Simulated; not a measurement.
A series of calculations on FeW$_{15}$S$_{32}$

Part 1: Relaxation

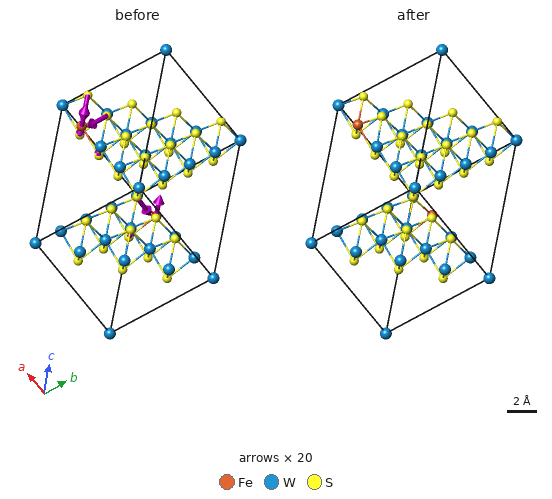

The structure of a defect cell of composition FeW$_{15}$S$_{32}$ before (left) and after (right) a relaxation, at one scale. The purple arrows give the displacements, 20 times their true length.

The picture is a ball-and-stick view of the cell of the calculation, seen from a free direction.

Case: Fe on a W site (a), charge +0, atoms relaxed at the host's cell.

Method: DFT PBE, scalar-relativistic, plane waves, PAW. Settings: plane-wave cutoff 420 eV; k-point mesh 2 × 2 × 2; occupations gaussian; smearing width 0.01 eV; mesh shifted by (0.5, 0.5, 0.5); collinear spin; atoms relaxed in a fixed cell; force threshold 0.025 eV/Å; at most 45 steps.

### Describe what moved and what it gained.

After 11 accepted moves (13 points after the start) the energy has fallen by 0.245 eV per cell of the calculation. Largest force component: 0.44 eV/Å at the start, 0.0083 eV/Å at the end. The line search rejected the trial steps at points 1, 5 of the run, counted from 0. The largest moves, 0.10 Å, are those of S atoms. Largest moves by element: S 0.10 Å, Fe 0.09 Å, W 0.01 Å. The cell stays as it was. Among the contacts that change: Fe–S 2.420 → 2.260 Å, Fe–S 2.420 → 2.448 Å, W–W 3.188 → 3.204 Å, S–W 2.420 → 2.405 Å. Among the angles between lasting bonds that change: Fe–S–W 82.4° → 86.4°, S–Fe–S 82.4° → 85.3°, S–W–S 81.0° → 78.1°.

Part 2: Relaxation

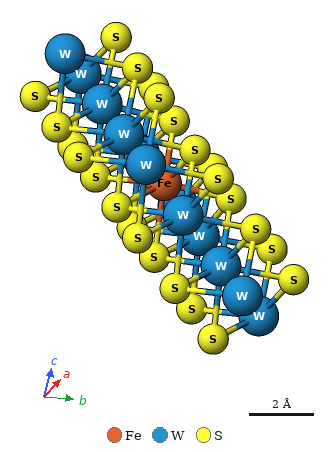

This is the input geometry for a relaxation of a defect cell of composition FeW15S32 (cell charge +1). The picture is a ball-and-stick view of the atoms within 5.8 Å of the atom that moves most (axes of the cell of the calculation), seen from a free direction.

Case: Fe on a W site (a), charge +1, atoms relaxed at the host's cell.

Computed with DFT PBE, scalar-relativistic, plane waves, PAW.

Set-up: plane-wave cutoff 420 eV; k-point mesh 2 × 2 × 2; occupations gaussian; smearing width 0.01 eV; mesh shifted by (0.5, 0.5, 0.5); collinear spin; atoms relaxed in a fixed cell; force threshold 0.025 eV/Å; at most 45 steps.

```
CELL_PARAMETERS angstrom
0.00000 7.36179 -7.47445
6.37549 -3.68089 -7.47445
-6.37549 -3.68089 -7.47445
ATOMIC_POSITIONS crystal
Fe 0.00322 0.25322 0.75322
W 0.24993 0.99817 0.74865
W 0.49963 0.74963 0.74962
W 0.99865 0.49993 0.49817
W 0.74817 0.49993 0.74865
W 0.24993 0.24865 0.49817
W 0.49984 0.99945 0.49945
W 0.99962 0.74963 0.24963
W 0.74945 0.74984 0.49945
W 0.24927 0.49927 0.24975
W 0.49963 0.24962 0.24963
W 0.99865 0.99817 0.99993
W 0.74945 0.99945 0.24984
W 0.24927 0.74975 0.99927
W 0.49975 0.49927 0.99927
W 0.74817 0.24865 0.99993
S 0.59618 0.84618 0.34618
S 0.84527 0.59678 0.34569
S 0.09557 0.34557 0.34626
S 0.59569 0.09527 0.09678
S 0.34678 0.09527 0.34569
S 0.84527 0.84569 0.09678
S 0.09607 0.59611 0.09611
S 0.59626 0.34557 0.84557
S 0.34611 0.34607 0.09611
S 0.84782 0.09782 0.84627
S 0.09557 0.84626 0.84557
S 0.59569 0.59677 0.59527
S 0.34611 0.59611 0.84607
S 0.84782 0.34627 0.59782
S 0.09627 0.09782 0.59782
S 0.34677 0.84569 0.59527
S 0.73650 0.98650 0.48650
S 0.98626 0.73613 0.48661
S 0.23558 0.48558 0.48672
S 0.73661 0.23626 0.23613
S 0.48613 0.23626 0.48661
S 0.98626 0.98661 0.23613
S 0.23632 0.73612 0.23612
S 0.73672 0.48558 0.98558
S 0.48612 0.48632 0.23612
S 0.98592 0.23592 0.97614
S 0.23558 0.98672 0.98558
S 0.73661 0.73613 0.73626
S 0.48612 0.73612 0.98632
S 0.98592 0.47614 0.73592
S 0.22614 0.23592 0.73592
S 0.48613 0.98661 0.73626
```

Predict the outcome.

Answer. The largest moves, 0.087 Å, are those of Fe1, S26, S30 and S31. Fe1 goes along [−1 −1 −1]. By element the largest moves are Fe 0.087 Å, S 0.087 Å, W 0.013 Å. The lattice vectors keep their values. Near-neighbour distances that change, for instance: Fe1–S26 2.448 → 2.305 Å, Fe1–S42 2.260 → 2.305 Å, W12–W16 3.194 → 3.211 Å, W12–S26 2.405 → 2.417 Å. Among the angles between lasting bonds that change: Fe1–S30–W4 82.5° → 85.4°, S42–Fe1–S46 85.3° → 82.5°. Over 4 accepted moves (5 points after the start) the energy falls by 0.106 eV per cell of the calculation. The largest force component goes from 0.99 to 0.012 eV/Å. The line search rejected the trial step at point 3 of the run, counted from 0. The run took 5.8 min on 4 threads of Intel(R) Xeon(R) 6975P-C (Granite Rapids) (shared host), peak memory 4.9 GiB.

After the run, drawn alike:

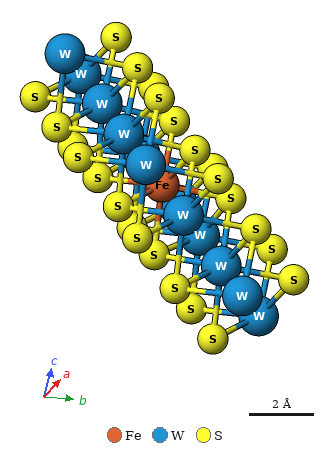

Limits of the set-up: the cell is charged, on a uniform background, and energies carry no finite-size correction.

Part 3: Defect

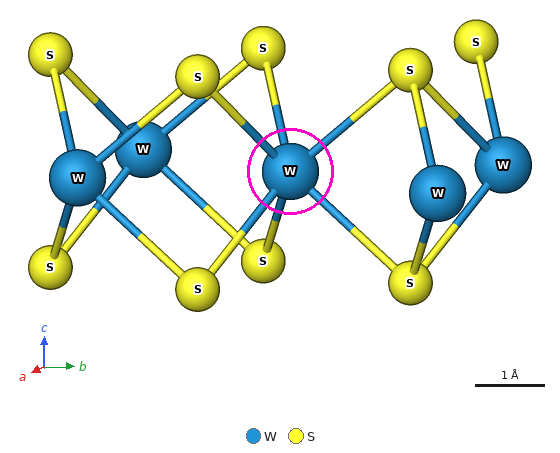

Perfect WS$_{2}$. The picture is a ball-and-stick view of the atoms within 4.6 Å of one point, in a slice 5.0 Å thick across the line of sight, seen slightly off an axis.

Computed with an electronic-structure code, DFT PBE, scalar-relativistic, plane waves, PAW. Set-up: plane-wave cutoff 420 eV; k-point mesh 2 × 2 × 2; occupations gaussian; smearing width 0.01 eV; mesh shifted by (0.5, 0.5, 0.5); collinear spin. The cell is small and the k-mesh coarse, so the numbers are rough. The axes drawn are those of the host's conventional cell.

A tungsten atom is replaced by iron at the ringed place, in charge state 0. The supercell has 48 sites, and the atoms are relaxed at the host's cell.

How do the neighbours respond?

In the host the W atom has 6 S at 2.42 Å; the Fe atom ends with 6 S at 2.26 to 2.45 Å. Of the host's atoms, a sulfur atom moves furthest from its site, by 0.11 Å. The Fe atom itself moves about 0.08 Å from where it was put, the exact value depending on how a shift of the host is counted. The cell's net moment is 2.00 μB. Relaxing the atoms from the host's sites lowers the energy by 0.25 eV. At a tolerance of 0.02 Å the relaxed supercell has space group R3m.

The relaxed defect, seen from the same direction:

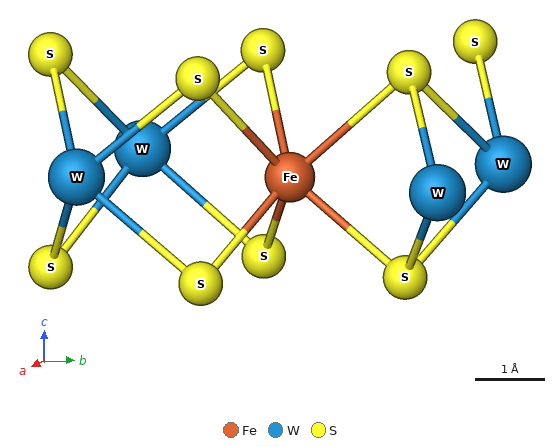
